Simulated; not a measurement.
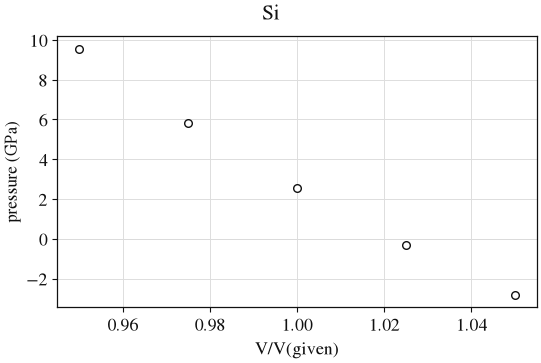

Caption: Pressure against V/V(given) for Si, space group I4_1/amd (No. 141).

V(given) is 14.95 Å³/atom.

The pressure falls from 9.6 GPa at V/V(given) 0.950 to −2.8 GPa at 1.050, and changes sign near 1.022. The volume at zero pressure from a fit of the pressures is 15.3 Å³/atom. The bulk modulus from that fit is 112 GPa.

How it was computed, with an electronic-structure code: periodic Kohn-Sham DFT of a crystal at fixed atoms, scaled to the stated factor times the given cell; pressure positive in compression. Level: r2SCAN.

method all-electron LAPW; relativity scalar; k mesh 16×16×16; occupations Fermi–Dirac; smearing width 0.08 eV; basis error target 0.25 (meV/atom); nucleus Gaussian.

Cell as given: a = 3.607 Å, b = 3.607 Å, c = 3.607 Å, α = 97.80°, β = 97.80°, γ = 136.76°; 2 atoms.

Note: the atomic fractions, and in a volume scan the shape, are frozen while scaling, which makes layered, chain and framework solids too stiff.

Time and hardware: 5 timed runs behind this (inputs of 2 atoms) took 69 to 81 s of wall time each (median 73 s), on one thread of Intel Xeon Platinum 8259CL (Skylake/Cascade Lake). The hosts were shared, so the times are rough. The program was a development build.
